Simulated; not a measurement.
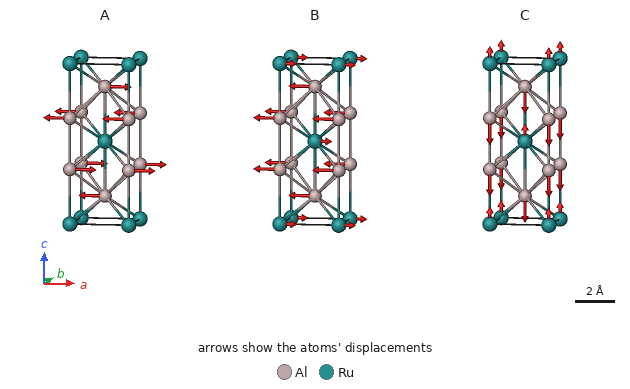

Modes of a crystal of Al$_{2}$Ru at 0.98 times its rest volume, space group I4/mmm (No. 139), at the zone centre (one member of each degenerate set). The red arrows are the displacements of the atoms (eigenvector over the root of the mass), of arbitrary overall length and sign. Style: ball-and-stick. Shown: the conventional cell (2 times the calculation's cell), slightly off an axis. Lengths and directions refer to the drawn axes.

These are results of DFT PBEsol, scalar-relativistic, plane waves, PAW, not measurements.

The frequencies depend somewhat on the k-mesh and the smearing.

**Which are infrared-active and which Raman-active?**

A is E_g, Raman-active by symmetry (343 cm⁻¹). B is E_u, infrared-active by symmetry (271 cm⁻¹). C is A₂u, infrared-active by symmetry (262 cm⁻¹). The crystal has a centre of inversion, so no mode is both. In a metal the free carriers screen the infrared response.

The PBEsol phonon run behind this took 4.4 min of wall time on one thread of Intel Xeon Platinum 8259CL (Skylake/Cascade Lake), with a peak memory of 1.8 GiB. The host was shared, so the time is rough. The program was a development build.
